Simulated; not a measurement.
# TaN: 5 runs along one coordinate

System: TaN (P6₃/mmc, 4 atoms in the cell).
Method: DFT PBE, scalar-relativistic, plane waves, PAW, PAW set soft_1, no spin polarisation.

The 5 runs differ only in the geometry, by a strain of the cell at fixed fractional positions. Against run 3, the strain is εxx = η and εyy = η. The structure derives from an entry of the Crystallography Open Database.

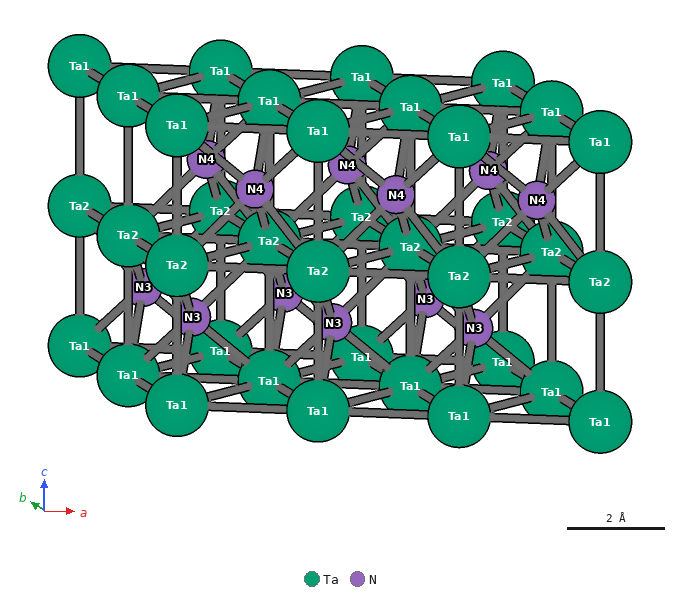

Figure 1. The structure of run 3 (ball-and-stick view of the cell of the calculation, repeated 3 × 2 × 1, seen slightly off an axis; atoms are numbered from 1 in the order of the input). An atom can appear more than once, as a periodic image.

### Input of run 3
```yaml
crystal:
  lattice:
    - [2.9556944426, 0.0, 0.0]
    - [-1.4778472213, 2.5597064731, 0.0]
    - [0.0, 0.0, 5.9142266377]
  atoms:
    - { symbol: Ta, position: [0.0, 0.0, 0.0] }
    - { symbol: Ta, position: [0.0, 0.0, 0.5] }
    - { symbol: "N", position: [0.3333333333, 0.6666666667, 0.25] }
    - { symbol: "N", position: [0.6666666667, 0.3333333333, 0.75] }
basis:
  ecutwfc: 520.0
kpoints:
  mp_grid: { grid: [15, 15, 8] }
hamiltonian:
  xc: pbe
  pseudopotentials: { kind: paw, paw: { folder: soft_1 } }
scf:
  occupations: { method: gaussian, width: 0.15 }
output:
  forces: true
  stress: true
  eigenvalues: true
```

Command:
```bash
dft run input.yaml --threads 2 --pin off --max-ram 4096MiB --backend cpu --events-out ev --progress --plain --runs-dir out
```

Run 4 differs from it as follows:
```diff
-    - [2.9556944426, 0.0, 0.0]
-    - [-1.4778472213, 2.5597064731, 0.0]
+    - [2.9947808983, 0.0, 0.0]
+    - [-1.4973904492, 2.5935563367, 0.0]
```

### Results, with one run withheld

| run | strain parameter η (%) | free energy per atom, from the lowest run given (meV) | pressure (GPa) |
| --- | --- | --- | --- |
| 1 | −5.2600 | 88.26 | 30.63 |
| 2 | −2.6251 | 1.18 | 8.93 |
| 3 | 0.0000 | 0.00 | −7.74 |
| 4 | 1.3224 | ? | ? |
| 5 | 2.6350 | 67.82 | −20.46 |

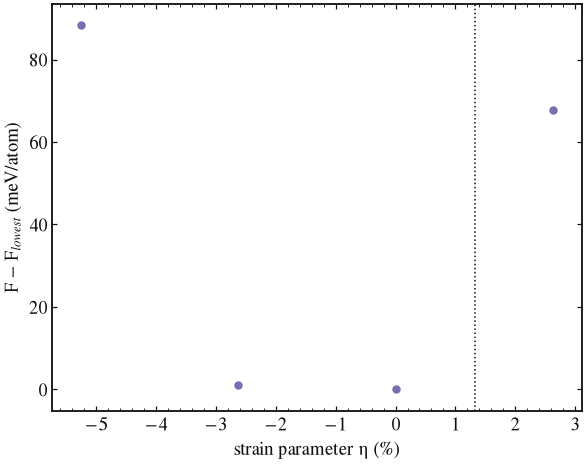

Figure 2. Free energy per atom of the runs given; the dotted line marks run 4.

What should run 4 give?

A quadratic polynomial in the coordinate, fitted to the 4 runs given, misses them by at most 2.53 meV per atom. With x = η + 1.3125, it reads F = −9.0371 − 2.3759 x + 5.588 x² (meV per atom). At run 4 it gives 23.50 meV per atom, and the run itself gives 26.38. The fit has its minimum at η = −1.0999 %. The fit misses that run by 2.88 meV per atom.

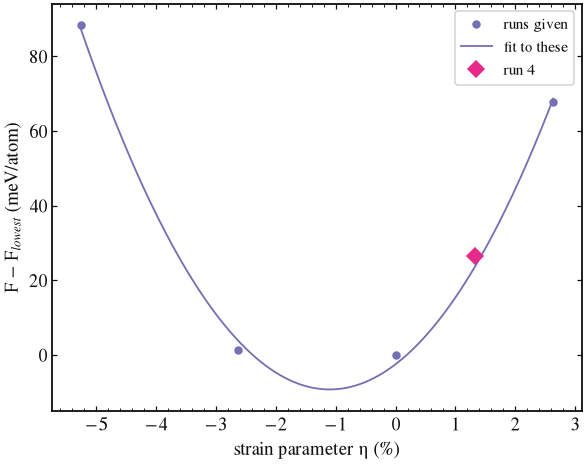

Figure 3. The fit and the withheld run.

### Output, shortened to warnings, some set-up lines, iterations and results (run 4)
```
Basis set: ecut = 520 eV, 1269 PW (Γ), exchange–correlation on 48×48×90 points (8 copies of the dense FFT grid, shifted against one another)
Symmetry: 24 space group operations
k-points: 135 of 1800
Initial density: superposition of atomic densities (chi_scale 0.1, normalization cell, long waves kept (reshape's long-wave potential 0.00 eV rms))
[...]
SCF iter   1: F=—  HF=-20638.050695 eV  |F-HF|=—  |Δ(HF+E_count)|=         —  Δρ=4.02e-2  dr2=5.00e-1  ethr=3.10e-3  ⟨swp⟩=4.7  Hψ=11888  notcnv=0
SCF iter   2: F=—  HF=-20638.031369 eV  |F-HF|=—  |Δ(HF+E_count)|=   1.93e-2  Δρ=2.49e-2  dr2=1.27e-1  ethr=1.39e-3  ⟨swp⟩=1.3  Hψ=4114  notcnv=0
SCF iter   3: F=—  HF=-20638.043623 eV  |F-HF|=—  |Δ(HF+E_count)|=   1.23e-2  Δρ=8.01e-3  dr2=2.73e-2  ethr=3.52e-4  ⟨swp⟩=1.0  Hψ=2970  notcnv=0
SCF iter   4: F=—  HF=-20638.042400 eV  |F-HF|=—  |Δ(HF+E_count)|=   1.22e-3  Δρ=1.52e-3  dr2=1.14e-3  ethr=7.58e-5  ⟨swp⟩=2.0  Hψ=4213  notcnv=0
SCF iter   5: F=—  HF=-20638.042505 eV  |F-HF|=—  |Δ(HF+E_count)|=   1.05e-4  Δρ=3.09e-4  dr2=4.46e-5  ethr=3.18e-6  ⟨swp⟩=2.5  Hψ=4260  notcnv=0
SCF iter   6: F=—  HF=-20638.042515 eV  |F-HF|=—  |Δ(HF+E_count)|=   1.04e-5  Δρ=7.40e-5  dr2=2.77e-6  ethr=1.24e-7  ⟨swp⟩=2.0  Hψ=4293  notcnv=0
SCF iter   7: F=-20638.042515 eV  HF=-20638.042515 eV  |F-HF|=1.06e-8  |Δ(HF+E_count)|=   3.07e-7  Δρ=8.87e-6  dr2=3.04e-8  ethr=2.78e-10  ⟨swp⟩=3.2  Hψ=12661  notcnv=0
SCF 1 converged in 7 iterations: F = -20638.042515 eV  dr2 = 3.04e-8
SCF converged after 7 iterations
Free energy (F): -20638.042515 eV
Harris-Foulkes:  -20638.042515 eV  (|F-HF|=1.06e-8)
Internal energy: -20638.028214 eV  (E = F + TS)
E sigma→0 (E₀):  -20638.035364 eV
Entropy (-TS):   -0.014301 eV (-3.575 meV/atom)
Fermi energy:    18.846629 eV
--- Per-component energies (eV) ---
  E_band       = -151.893615
  E_kinetic    = 1039.137537
  E_local      = -1263.183924  (includes V_loc(G=0)·N_el)
  E_nonlocal   = 47.444377
  E_hartree    = 443.778105
  E_xc         = -760.739642
  E_vxc        = -617.341489  (∫ρ·V_xc dr)
  E_paw        = -16864.518617  (= ΣΔE_a)
  E_vpaw       = -245.505486  (= ΣTr[D̂ρ^β])
  E_aug_tail   = 0.000041  (compensation charges beyond the density's cutoff)
  E_ewald      = -3279.946091
  E_smearing   = -0.014301  (= −TS)
  E_closure    = -0.000000  (closes the sum)
  Σ components = -20638.042515   (vs F -20638.042515, Δ=0.00e0)
--- Forces (eV/Å), atoms counted from 1 ---
  atom   1  Ta     0.00000000     0.00000000     0.00000000
  atom   2  Ta    -0.00000000     0.00000000     0.00000000
  atom   3  N      0.00000000     0.00000000     0.00000000
  atom   4  N      0.00000000    -0.00000000     0.00000000
  max |Σ_I F_I| component: 7.40e-17 eV/Å
--- Stress (GPa, compression-positive) ---
      -18.392842       0.000000       0.000000
        0.000000     -18.392842       0.000000
        0.000000       0.000000      -6.946876
  P = ⅓ Tr σ = -14.5775 GPa (-145.775 kbar)
```

Notes: Spin–orbit coupling is left out, which matters for Ta.

Time and hardware: 5 timed runs behind this (PBE single point; inputs of 4 atoms) took 7 to 9.3 s of wall time each (median 9.2 s), on 2 threads of Arm Neoverse N1. The hosts were shared, and the program was a development build.
